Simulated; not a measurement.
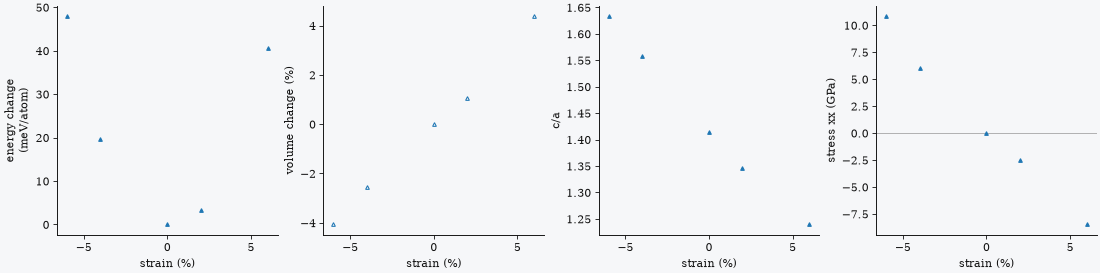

Plotted: energy change, volume change, c/a and stress xx against strain for Si₂Ni, space group Fm-3m (No. 225).

Cell as given: a = 3.851 Å, b = 3.851 Å, c = 5.447 Å, α = 90.00°, β = 90.00°, γ = 90.00°; 6 atoms.

Calculation: energy, stress and cell of a relaxed crystal along a series of strains, atoms and what the cell freedom names relaxed within the symmetry; stress is positive in compression; plane waves with PAW datasets, Γ-centred k mesh; energies extrapolated to zero smearing. Level: PBE, no spin polarisation.

```tsv
setting	value
wave cutoff	420 eV
k mesh	10×10×8
occupations	Gaussian
smearing width	0.1 eV
strain kind	biaxial in the ab plane
cell freedom	length and tilt of c free
```

The stress yy equals the stress xx.

The points at strain −2 % and 4 % are left out of the plot. What values does the calculation give there?

```tsv
strain (%)	energy change (meV/atom)	volume change (%)	c/a	stress xx (GPa)
-2	4.78	-1.37	1.4819	2.61
4	17.23	2.66	1.2907	-5.62
```

Limits of the calculation: given cell holds a small stress on this mesh; no spin polarisation, a magnetic state may lie lower.

Wall times with 6 atoms in the input: PBE single point, 34 s on one thread of Arm Neoverse N1; PBE cell relaxation (6 runs), 36 to 54 s each on one thread of Intel Xeon 6975P-C (Granite Rapids). The times give a sense of scale, and aren't a controlled comparison. The hosts were shared, so the times are rough. The program was a development build.
